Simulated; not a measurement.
# BiBrO: one change and its effect

System: BiBrO (P4/nmm, 6 atoms in the cell).
Method of run 1: Kohn-Sham DFT of a periodic cell, PBEsol, built-in PAW, no spin polarisation.

The structure derives from an entry of the Crystallography Open Database. Text and figures count atoms from 1; the logs count them from 0 in places.

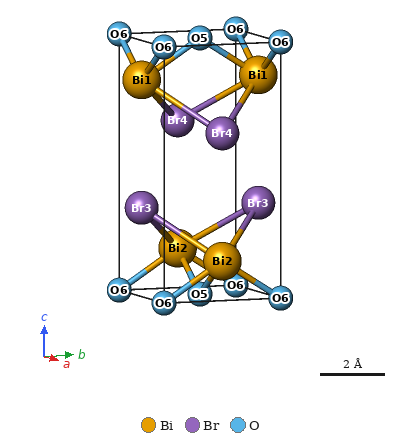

Fig. 1: The input geometry (ball-and-stick view of the cell of the calculation, seen slightly off an axis; atoms are numbered from 1 in the order of the input).

## Input, run 1
```yaml
crystal:
  lattice:
    - [3.916, 0.0, 0.0]
    - [0.0, 3.916, 0.0]
    - [0.0, 0.0, 8.077]
  atoms:
    - { symbol: Bi, position: [0.5, 0.0, 0.846] }
    - { symbol: Bi, position: [0.0, 0.5, 0.154] }
    - { symbol: Br, position: [0.5, 0.0, 0.347] }
    - { symbol: Br, position: [0.0, 0.5, 0.653] }
    - { symbol: O, position: [0.5, 0.5, 0.0] }
    - { symbol: O, position: [0.0, 0.0, 0.0] }
hamiltonian:
  xc: pbesol
  pseudopotentials: { kind: paw }
kpoints:
  mp_grid: { grid: [7, 7, 4] }
scf:
  occupations: { method: fermi_dirac, width: 0.05 }
output:
  forces: true
  stress: true
relax:
  f_tol: 0.01
  max_steps: 40
  cell: { stress_tol: 0.05 }
```

Command:
```bash
dft run input.yaml --threads 2 --pin off --max-ram 5632MiB --backend cpu --events-out ev --progress --plain --runs-dir out
```

Hardware: 2 threads of Arm Neoverse V1, 24 GiB of memory available, shared host.

## Output, shortened to warnings, some set-up lines, iterations and results (run 1)
```
Basis set: ecut = 420 eV, 2419 PW (Γ), exchange–correlation on 54×54×108 points (8 copies of the dense FFT grid, shifted against one another)
Symmetry: 16 space group operations
k-points: 30 of 196
Initial density: superposition of atomic densities (neutral atoms: chi_scale 0, normalization atom), corrected by the library's trained network
[...]
SCF iter   1: F=—  HF=-31080.608014 eV  |F-HF|=—  |Δ(HF+E_count)|=         —  Δρ=1.04e-2  dr2=1.21e-1  ethr=1.77e-3  ⟨swp⟩=6.9  Hψ=4713  notcnv=0
SCF iter   2: F=—  HF=-31080.583318 eV  |F-HF|=—  |Δ(HF+E_count)|=   2.47e-2  Δρ=3.52e-3  dr2=1.74e-2  ethr=2.17e-4  ⟨swp⟩=2.0  Hψ=1742  notcnv=0  defer=46
SCF iter   3: F=—  HF=-31080.579818 eV  |F-HF|=—  |Δ(HF+E_count)|=   3.50e-3  Δρ=6.96e-4  dr2=6.65e-4  ethr=3.10e-5  ⟨swp⟩=2.1  Hψ=1470  notcnv=0  defer=46
SCF iter   4: F=—  HF=-31080.579750 eV  |F-HF|=—  |Δ(HF+E_count)|=   6.74e-5  Δρ=1.08e-4  dr2=1.70e-5  ethr=1.19e-6  ⟨swp⟩=2.9  Hψ=1485  notcnv=0  defer=46
SCF iter   5: F=—  HF=-31080.579717 eV  |F-HF|=—  |Δ(HF+E_count)|=   3.33e-5  Δρ=3.09e-5  dr2=1.18e-6  ethr=3.03e-8  ⟨swp⟩=2.4  Hψ=1834  notcnv=0  defer=46
[... 57 lines ...]
SCF iter   6: F=-31080.588611 eV  HF=-31080.588611 eV  |F-HF|=1.46e-11  |Δ(HF+E_count)|=    0.00e0  Δρ=8.14e-9  dr2=7.99e-14  ethr=1.00e-12  ⟨swp⟩=1.0  Hψ=1020  notcnv=0
SCF iter   7: F=-31080.588611 eV  HF=-31080.588611 eV  |F-HF|=3.64e-12  |Δ(HF+E_count)|=  3.64e-12  Δρ=1.46e-9  dr2=2.07e-15  ethr=1.00e-12  ⟨swp⟩=1.0  Hψ=1020  notcnv=0
SCF iter   8: F=-31080.588611 eV  HF=-31080.588611 eV  |F-HF|=0.00e0  |Δ(HF+E_count)|=  1.82e-11  Δρ=4.04e-10  dr2=1.26e-16  ethr=1.00e-12  ⟨swp⟩=2.2  Hψ=2581  notcnv=0
SCF 8 converged in 8 iterations: F = -31080.588611 eV  dr2 = 1.26e-16
relax step   8: F+E_penalty+E_count = -31080.58861119 eV  Δ(F+E_penalty+E_count) = -7.247e-4 eV  max|allowed force component| = 1.194e-3 eV/Å  Δτ_max = 0.0000 Å  P = +0.026 …
basis re-selected at this cell: Δ(F+E_penalty+E_count) = -7.247e-4 eV, ΔP = +0.004 GPa vs the last step (what re-selecting the basis moved, of the pressure what is left beyond the Pulay correction that the steps carried, after the strain that the cell walked since its last selection, with what the …
SCF converged after 8 iterations
Free energy (F): -31080.588611 eV
Harris-Foulkes:  -31080.588611 eV  (|F-HF|=0.00e0)
Internal energy: -31080.588611 eV  (E = F + TS)
E sigma→0 (E₀):  -31080.588611 eV
Fermi energy:    8.290556 eV
--- Per-component energies (eV) ---
  E_band       = -244.777900
  E_kinetic    = 1218.361990
  E_local      = -5721.713611  (includes V_loc(G=0)·N_el)
  E_nonlocal   = 1370.496131
  E_hartree    = 2121.807141
  E_xc         = -971.502323
  E_vxc        = -685.452970  (∫ρ·V_xc dr)
  E_paw        = -25729.153350  (= ΣΔE_a)
  E_vpaw       = -670.087697  (= ΣTr[D̂ρ^β])
  E_aug_tail   = 0.003975  (compensation charges beyond the density's cutoff)
  E_ewald      = -3369.323185
  E_core_change = 0.434621  (= ΣΔE_core)
  E_smearing   = -0.000000  (= −TS)
  E_closure    = 0.000000  (closes the sum)
  Σ components = -31080.588611   (vs F -31080.588611, Δ=0.00e0)
--- Forces (eV/Å), atoms counted from 1 ---
  atom   1  Bi     0.00000000     0.00000000    -0.00119365
  atom   2  Bi    -0.00000000     0.00000000     0.00119365
  atom   3  Br    -0.00000000     0.00000000    -0.00064564
  atom   4  Br     0.00000000    -0.00000000     0.00064564
  atom   5  O      0.00000000    -0.00000000     0.00000000
  atom   6  O     -0.00000000     0.00000000     0.00000000
  max |Σ_I F_I| component: 5.58e-17 eV/Å
--- Stress (GPa, compression-positive) ---
        0.020886      -0.000000      -0.000000
       -0.000000       0.020886      -0.000000
       -0.000000      -0.000000       0.036392
  P = ⅓ Tr σ = 0.0261 GPa (0.261 kbar)
--- Relaxed structure (6 steps of the walk, 6 accepted, 2 SCFs on fresh bases) ---
  F+E_penalty+E_count = -31080.58861119 eV   max|allowed force component| = 1.194e-3 eV/Å   (the final SCF, on the basis selected at the relaxed cell)
  cell:  # Å, volume = 126.3541 Å³
    - [3.9055113649118893, 1.1347476249860483e-33, -3.404242874958145e-33]
    - [9.834479416545752e-34, 3.9055113649118893, 1.3120519413901185e-33]
    - [-7.02146825869176e-33, 2.706190891370783e-33, 8.283874913319417]
[...]
```

Run 2 used a changed input.

## The two runs side by side

| quantity | run 1 | run 2 |
| --- | --- | --- |
| outcome | converged | converged |
| free energy per atom (eV) | −5180.0981 | −5111.9891 |
| pressure (GPa) | 0.03 | −0.01 |
| volume per atom (Å³) | 21.06 | 19.83 |
| largest force (eV/Å) | 0.001 | 0.001 |
| SCF iterations | 51 | 62 |
| irreducible k-points | 30 | 30 |
| wall time (shared host) | 29 s | 35 s |

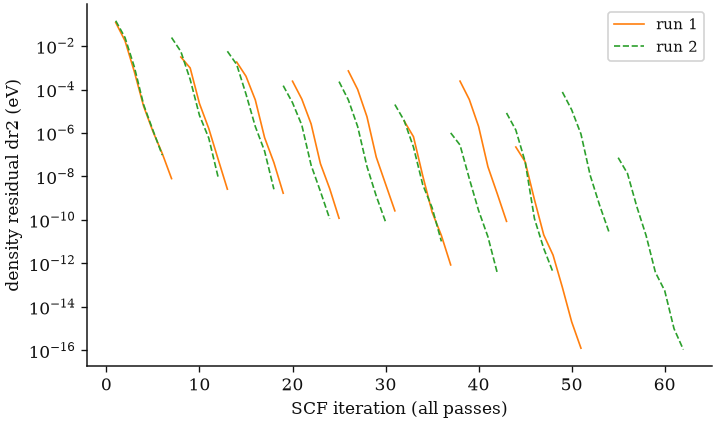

Fig. 2: Convergence of the two runs: density residual dr2 against the SCF iteration. A break in a curve parts two SCF passes. Run 1 takes 51 iterations in all, and run 2 takes 62.

Which change of the input explains these differences?

The change (lines with − go, lines with + come):
```diff
-  xc: pbesol
+  xc: lda
```

The total energies belong to different methods, so their difference says nothing on which is more stable or more accurate. The volume per atom goes from 21.06 to 19.83 Å³. The functional changes from PBEsol to LDA. The SCF takes 62 iterations over all geometry steps against 51.

## Output, shortened to warnings, some set-up lines, iterations and results (run 2)
```
Basis set: ecut = 420 eV, 2419 PW (Γ)
Symmetry: 16 space group operations
k-points: 30 of 196
Initial density: superposition of atomic densities (neutral atoms: chi_scale 0, normalization atom), corrected by the library's trained network
[...]
SCF iter   1: F=—  HF=-30671.934133 eV  |F-HF|=—  |Δ(HF+E_count)|=         —  Δρ=1.13e-2  dr2=1.46e-1  ethr=1.77e-3  ⟨swp⟩=6.8  Hψ=4706  notcnv=0
SCF iter   2: F=—  HF=-30671.905594 eV  |F-HF|=—  |Δ(HF+E_count)|=   2.85e-2  Δρ=4.34e-3  dr2=2.45e-2  ethr=2.60e-4  ⟨swp⟩=2.0  Hψ=1728  notcnv=0  defer=46
SCF iter   3: F=—  HF=-30671.899865 eV  |F-HF|=—  |Δ(HF+E_count)|=   5.73e-3  Δρ=8.79e-4  dr2=1.10e-3  ethr=4.37e-5  ⟨swp⟩=2.3  Hψ=1343  notcnv=0  defer=46
SCF iter   4: F=—  HF=-30671.899609 eV  |F-HF|=—  |Δ(HF+E_count)|=   2.56e-4  Δρ=1.13e-4  dr2=2.00e-5  ethr=1.96e-6  ⟨swp⟩=2.9  Hψ=1503  notcnv=0  defer=46
SCF iter   5: F=—  HF=-30671.899603 eV  |F-HF|=—  |Δ(HF+E_count)|=   5.11e-6  Δρ=2.98e-5  dr2=1.34e-6  ethr=3.58e-8  ⟨swp⟩=2.3  Hψ=1808  notcnv=0  defer=46
[... 72 lines ...]
SCF iter   6: F=-30671.934556 eV  HF=-30671.934556 eV  |F-HF|=1.46e-11  |Δ(HF+E_count)|=  7.28e-12  Δρ=6.66e-9  dr2=5.58e-14  ethr=1.00e-12  ⟨swp⟩=1.0  Hψ=1020  notcnv=0
SCF iter   7: F=-30671.934556 eV  HF=-30671.934556 eV  |F-HF|=3.64e-12  |Δ(HF+E_count)|=  3.64e-12  Δρ=8.55e-10  dr2=1.00e-15  ethr=1.00e-12  ⟨swp⟩=1.0  Hψ=1020  notcnv=0
SCF iter   8: F=-30671.934556 eV  HF=-30671.934556 eV  |F-HF|=1.46e-11  |Δ(HF+E_count)|=  1.09e-11  Δρ=3.32e-10  dr2=1.09e-16  ethr=1.00e-12  ⟨swp⟩=2.1  Hψ=2547  notcnv=0
SCF 10 converged in 8 iterations: F = -30671.934556 eV  dr2 = 1.09e-16
relax step  10: F+E_penalty+E_count = -30671.93455624 eV  Δ(F+E_penalty+E_count) = +6.626e-4 eV  max|allowed force component| = 5.259e-4 eV/Å  Δτ_max = 0.0000 Å  P = -0.007 …
basis re-selected at this cell: Δ(F+E_penalty+E_count) = +6.626e-4 eV, ΔP = -0.004 GPa vs the last step (what re-selecting the basis moved, of the pressure what is left beyond the Pulay correction that the steps carried, after the strain that the cell walked since its last selection, with what the …
SCF converged after 8 iterations
Free energy (F): -30671.934556 eV
Harris-Foulkes:  -30671.934556 eV  (|F-HF|=1.46e-11)
Internal energy: -30671.934556 eV  (E = F + TS)
E sigma→0 (E₀):  -30671.934556 eV
Fermi energy:    9.011670 eV
--- Per-component energies (eV) ---
  E_band       = -207.369885
  E_kinetic    = 1222.542759
  E_local      = -5257.032694  (includes V_loc(G=0)·N_el)
  E_nonlocal   = 1380.046863
  E_hartree    = 1907.119454
  E_xc         = -972.229028
  E_vxc        = -690.039358  (∫ρ·V_xc dr)
  E_paw        = -25321.233933  (= ΣΔE_a)
  E_vpaw       = -677.130406  (= ΣTr[D̂ρ^β])
  E_aug_tail   = 0.004044  (compensation charges beyond the density's cutoff)
  E_ewald      = -3631.749117
  E_core_change = 0.597096  (= ΣΔE_core)
  E_smearing   = -0.000000  (= −TS)
  E_closure    = 0.000000  (closes the sum)
  Σ components = -30671.934556   (vs F -30671.934556, Δ=0.00e0)
--- Forces (eV/Å), atoms counted from 1 ---
  atom   1  Bi    -0.00000000    -0.00000000     0.00001492
  atom   2  Bi     0.00000000     0.00000000    -0.00001492
  atom   3  Br     0.00000000     0.00000000     0.00052593
  atom   4  Br    -0.00000000    -0.00000000    -0.00052593
  atom   5  O      0.00000000     0.00000000    -0.00000000
  atom   6  O     -0.00000000    -0.00000000     0.00000000
  max |Σ_I F_I| component: 2.79e-17 eV/Å
--- Stress (GPa, compression-positive) ---
       -0.002996      -0.000000      -0.000000
       -0.000000      -0.002996      -0.000000
       -0.000000      -0.000000      -0.016009
  P = ⅓ Tr σ = -0.0073 GPa (-0.073 kbar)
--- Relaxed structure (8 steps of the walk, 8 accepted, 2 SCFs on fresh bases) ---
  F+E_penalty+E_count = -30671.93455624 eV   max|allowed force component| = 5.259e-4 eV/Å   (the final SCF, on the basis selected at the relaxed cell)
  cell:  # Å, volume = 118.9509 Å³
    - [3.882597462564577, -3.025993666629462e-34, -3.424281798738544e-33]
    - [-3.025993666629462e-34, 3.882597462564577, 1.1347476249860483e-33]
    - [-7.099217516823537e-33, 2.3404894195639206e-33, 7.890837192382375]
[...]
```

For both runs: Spin–orbit coupling is left out, which matters for Bi.
